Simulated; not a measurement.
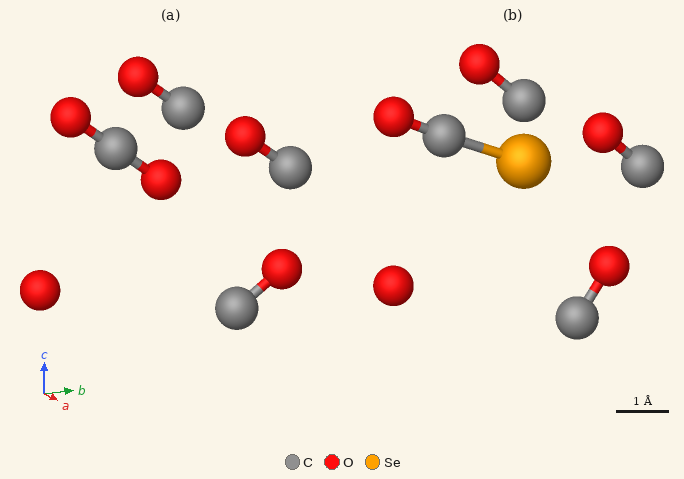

Left: perfect CO2. Right: the same region with one point defect, after relaxing the atoms in a supercell of 48 sites. Style: ball-and-stick. Shown: the atoms within 3.3 Å of one point, slightly off an axis.

Theory: DFT PBE+D3(BJ), scalar-relativistic, plane waves, PAW. Set-up: plane-wave cutoff 420 eV; k-point mesh 2 × 2 × 2; occupations gaussian; smearing width 0.01 eV; collinear spin. The cell is small and the k-mesh coarse, so the numbers are rough. A uniform background neutralises the charged cell. The axes drawn are those of the host's conventional cell.

Q: Which defect is it?

A: An oxygen atom is replaced by selenium.

The charge state of the cell is +1.

Q: How does the lattice respond?

A: In the host the O atom has 1 C at 1.17 Å; the Se atom ends with 1 C at 1.78 Å. Of the host's atoms, an oxygen atom moves furthest from its site, by 0.50 Å. The Se atom itself moves 0.52 Å from where it was put. The cell's net moment is 1.00 μB.

Wall time of the runs with 48 atoms in the input, where recorded: PBE+D3(BJ) single point, 5 s on 4 threads of Intel Xeon 6975P-C (Granite Rapids); PBE+D3(BJ) relaxation, 7.2 min on 4 threads of Arm Neoverse V1. This isn't a like-for-like benchmark. The machines were shared with other jobs. The program was a development build.
